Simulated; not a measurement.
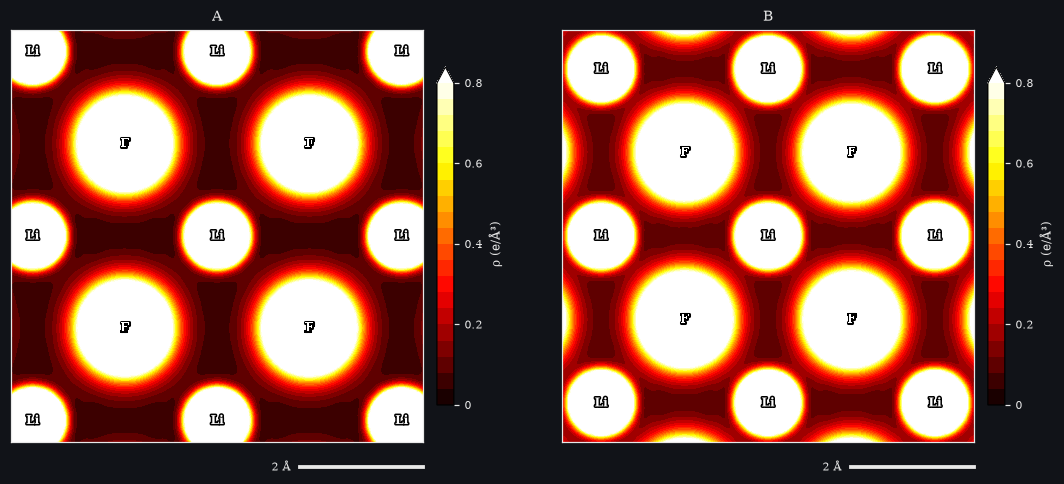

LiF. The valence pseudo-density of two cells that differ in size and shape, on the (110) plane of each (indices in the axes of the calculation cell), at one length scale and on one colour scale: A has 9.0 Å³ an atom and B 7.6.

Space group I4/mmm.

Theory: DFT r2SCAN, scalar-relativistic, plane waves, PAW.

The density is the valence pseudo-density of a PAW calculation; it isn't the true density close to the nuclei.

### What does the compression do to the bonding and the properties?

From the larger cell to the smaller, one Li–F contact goes from 2.11 to 1.91 Å, and the density at its midpoint from 0.21 to 0.34 e/Å³; the pressure goes from −7 to 5 GPa; the Kohn–Sham gap goes from 9.2 eV to 10.7 eV.

Of two timed runs behind this (r2SCAN single point; inputs of 2 atoms), the shorter took 2.1 s of wall time and the longer 2.2 s, on one thread of virtual AMD Turin (Zen 5). The hosts were shared with other jobs. The program was a development build.
